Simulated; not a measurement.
System: rocksalt RbBr, space group Fm-3m, 2 atoms in the primitive cell; cubic a = 6.855 Å. Run without spin-orbit coupling: PBE, built-in PAW set, 6×6×6 k mesh, 420 eV cutoff, Fermi-Dirac smearing of 0.02 eV. Run with it: PBE, built-in PAW set, 6×6×6 k mesh, 420 eV cutoff, Fermi-Dirac smearing of 0.02 eV. Neither carries moments.

Without spin-orbit coupling the direct gap is 4.36 eV at Γ.

What does spin-orbit coupling change near the gap?

Answer. The threefold valence top at Γ (six states with spin) splits into a fourfold level on top and a twofold one 0.50 eV below it, the split-off level. The vertical gap goes from 4.36 to 4.20 eV at Γ. A third of the splitting is 0.17 eV, which accounts for the change at Γ: the fourfold level rises by about that much. The smallest gap over all k points computed narrows from 4.36 eV (valence top at Γ, conduction bottom at Γ) to 4.20 eV.

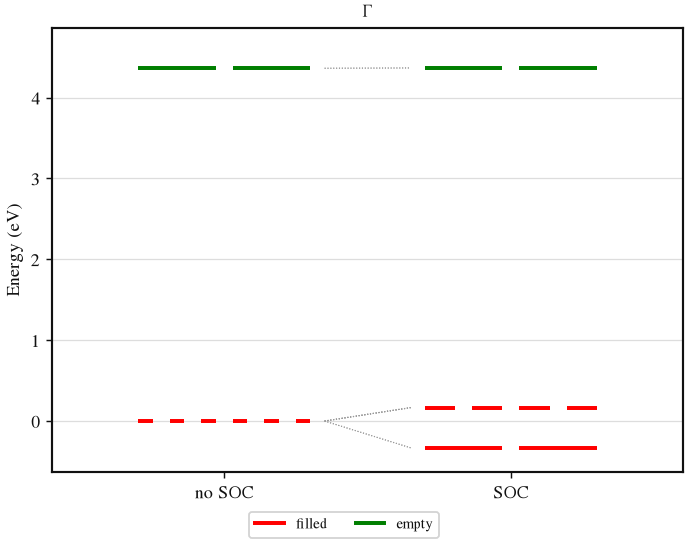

Levels at Γ, each bar one state with spin counted. Zero is the valence top without spin-orbit coupling, and the two sets are aligned on the mean of the six top valence states at Γ.

LDA, GGA and most meta-GGA functionals understate gaps.

Timing: of two timed runs behind this (inputs of 2 atoms), the shorter needed 12 s of wall time and the longer 28 s, on one thread (processor not recorded). The program was a development build.
